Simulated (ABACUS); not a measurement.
# Ti2C (R-3m) in ABACUS: reference runs, part 2 of 2

ABACUS 3.10.1. Earlier steps stand in the parts before.

### Step 3. Single point, PBE (atoms moved at random, drawn with an rms of 0.05 Å)

Input file INPUT:

```
INPUT_PARAMETERS
suffix              Ti2C
calculation         scf
basis_type          pw
pseudo_dir          ./
symmetry            1
dft_functional      pbe
ecutwfc             84
pseudo_rcut         10
nspin               1
nbands              18
ks_solver           dav
smearing_method     fd
smearing_sigma      0.00367493
scf_thr             1e-08
scf_nmax            100
mixing_type         broyden
mixing_beta         0.7
cal_force           1
cal_stress          1
out_chg             1
out_pot             2
out_elf             1
```

Input file STRU:

```
ATOMIC_SPECIES
Ti 47.8670 Ti.upf
C 12.0110 C.upf

LATTICE_CONSTANT
1.8897261246

LATTICE_VECTORS
1.5406981810 0.8895225095 4.8137698526
-1.5406981810 0.8895225095 4.8137698526
0.0000000000 -1.7790450191 4.8137698526

ATOMIC_POSITIONS
Direct

Ti
0.0
2
0.7505540000 0.7464080000 0.7676750000 1 1 1
0.2610170000 0.2491110000 0.2280050000 1 1 1

C
0.0
1
0.5074300000 0.5029880000 0.4957780000 1 1 1
```

Input file KPT:

```
K_POINTS
0
Gamma
10 10 10 0 0 0
```

Potentials or basis: PseudoDojo NC SR 0.4.1 PBE standard, plane waves.

Started as:

```bash
> OMP_NUM_THREADS=1 mpirun -np 4 abacus > log
```

running log:

```text
ABACUS v3.10.1

               Atomic-orbital Based Ab-initio Computation at UStc

 ------------------------------------------------------------------------------------

 READING GENERAL INFORMATION
                           global_out_dir = OUT.Ti2C/
                           global_in_card = INPUT
                               pseudo_dir = ./
[... 8 lines left out ...]

 READING ATOM TYPE 1
                               atom label = Ti
                      L=0, number of zeta = 1
                      L=1, number of zeta = 1
                      L=2, number of zeta = 1
             number of atom for this type = 2

 READING ATOM TYPE 2
                               atom label = C
                      L=0, number of zeta = 1
                      L=1, number of zeta = 1
                      L=2, number of zeta = 1
             number of atom for this type = 1

                        TOTAL ATOM NUMBER = 3
DIRECT COORDINATES
    atom                   x                   y                   z     mag                  vx                  vy                  vz
taud_Ti1            0.7505540000        0.7464080000        0.7676750000  0.0000        0.0000000000        0.0000000000        0.0000000000
taud_Ti2            0.2610170000        0.2491110000        0.2280050000  0.0000        0.0000000000        0.0000000000        0.0000000000
[... 393 lines left out ...]
 E_one_elec     -83.1866519450       -1131.8124639942
 E_Hartree      52.6501830890        716.3424907530
 E_xc           -39.2250667511       -533.6844122458
 E_Ewald        -179.8492485744      -2446.9745616300
 E_entropy(-TS) -0.0012725086        -0.0173133681
 E_descf        0.0000000000         0.0000000000
 E_exx          0.0000000000         0.0000000000
 E_Fermi        0.9798337248         13.3313217502
----------------------------------------------------------

 charge density convergence is achieved
 final etot is -3396.1462605 eV
 EFERMI = 13.33132175 eV
The vacuum level is 6.9779630254 eV

 STATE ENERGY(eV) AND OCCUPATIONS    NSPIN == 1
 1/504 kpoint (Cartesian) = 0.0000 0.0000 0.0000 (882 pws)
       1       -43.4121     0.00200000
       2       -43.3058     0.00200000
       3       -19.9986     0.00200000
       4       -19.4983     0.00200000
       5       -19.4710     0.00200000
       6       -19.4370     0.00200000
[... 98 lines left out ...]
       5       -19.6398     0.00200000
       6       -19.6167     0.00200000
[... 10 lines left out ...]
      17        16.0824    2.54200e-27
      18        16.1720    4.23616e-28

[... levels at 498 further k points ...]

------------------------------------------------------------------------------------------
 TOTAL-FORCE (eV/Angstrom)
------------------------------------------------------------------------------------------
                       Ti1         0.0277373402         0.5777855511         0.0940758006
                       Ti2        -0.1146357552        -0.4425287856         0.1609812626
                        C1         0.0868984150        -0.1352567655        -0.2550570632
------------------------------------------------------------------------------------------

----------------------------------------------------------------
 TOTAL-STRESS (KBAR)
----------------------------------------------------------------
        -6.8231687301        -1.9238785413        -5.3530824325
        -1.9238785414        20.6418463731       -36.4812640840
        -5.3530824325       -36.4812640840        11.8124900417
----------------------------------------------------------------
 TOTAL-PRESSURE: 8.543723 KBAR

 --------------------------------------------
 !FINAL_ETOT_IS -3396.1462604851658398 eV
 --------------------------------------------
```

stdout:

```text
ABACUS v3.10.1

               Atomic-orbital Based Ab-initio Computation at UStc                    48

%%%%%%%%%%%%%%%%%%%%%%%%%%%%%%%%%%%%%%%%%%%%%%%%%%%%%%%%%%%%%%%%%%%%%%%%%%%%%%%%%%%%%%%%%%%%%%%%%%%%%%%%%
[... 40 lines left out ...]
 TOTAL-STRESS (KBAR)
----------------------------------------------------------------
        -6.8231687301        -1.9238785413        -5.3530824325
        -1.9238785414        20.6418463731       -36.4812640840
        -5.3530824325       -36.4812640840        11.8124900417
----------------------------------------------------------------
 TOTAL-PRESSURE: 8.543723 KBAR
```

Wall time 11 min (4 MPI ranks of AMD EPYC 7R13 (Zen 3), shared host); peak memory 0.84 GiB.

What came out:

```
Free energy            : -3396.1463 eV
Pressure               : 0.9 GPa
Largest force          : 0.586 eV/Å
Band gap on the k mesh : none (metal or under the smearing width)
```

Forces in eV/Å, atoms in the order of the input:
```
Ti   0.028  0.578  0.094
Ti  -0.115 -0.443  0.161
C    0.087 -0.135 -0.255
```

Stress tensor (GPa, compression positive):
```
-0.68 -0.19 -0.54
-0.19  2.06 -3.65
-0.54 -3.65  1.18
```

Levels at points of the mesh, in eV from the Fermi level:
```csv
k point,band 12,band 13,band 14,band 15,band 16,band 17
"(0.00, 0.00, 0.00)",-2.51,-2.06,0.50,0.50,1.00,1.90
"(0.50, 0.00, 0.00)",-2.49,-1.22,-1.00,0.17,1.81,2.75
"(0.00, 0.50, 0.00)",-2.46,-1.24,-0.99,0.15,1.83,2.72
"(0.50, 0.50, 0.00)",-2.54,-1.66,-0.86,0.79,2.50,2.85
"(0.00, 0.00, 0.50)",-2.38,-1.32,-0.95,0.04,1.86,2.51
"(0.50, 0.00, 0.50)",-2.63,-1.63,-0.91,0.88,2.46,2.85
"(0.00, 0.50, 0.50)",-2.66,-1.63,-0.92,0.90,2.45,2.85
"(0.50, 0.50, 0.50)",-2.36,-0.89,0.12,0.83,0.91,1.63
```

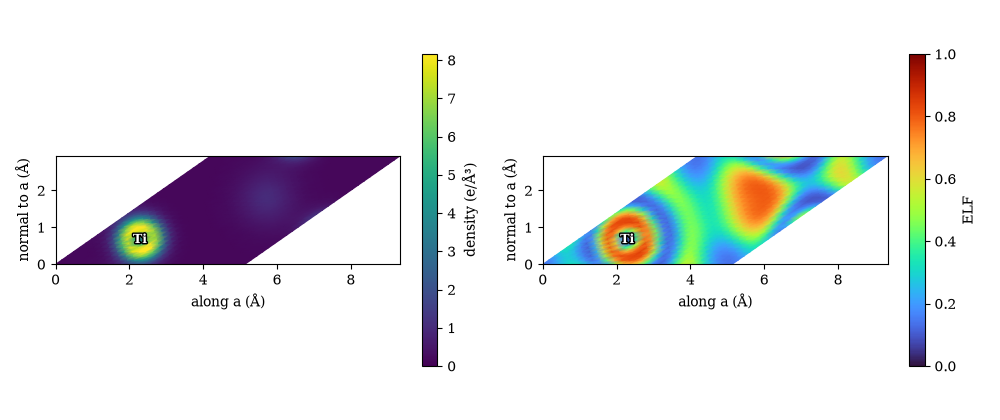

Density (left) and ELF (right) in the ac plane at y = 0.249 (fractional), which holds Ti. Only atoms in the plane are labelled. Both are smooth pseudo-fields of the valence electrons: close to the nuclei they are not physical.

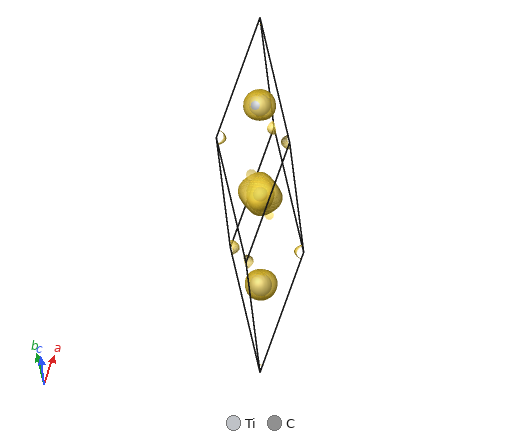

Surface of ELF = 0.75, just under the lower of the main maxima, in one cell; it is cut at the cell's faces.

Maxima of ELF: 0.81 between the atoms, 2.1 Å from Ti; 0.81 in the shell around C, 0.7 Å from C; 0.81 beside C, off the lines to its neighbours, 0.8 Å from C.

Caveat: there are fewer bands than atomic start orbitals, so a level may be missed at k points of high symmetry.
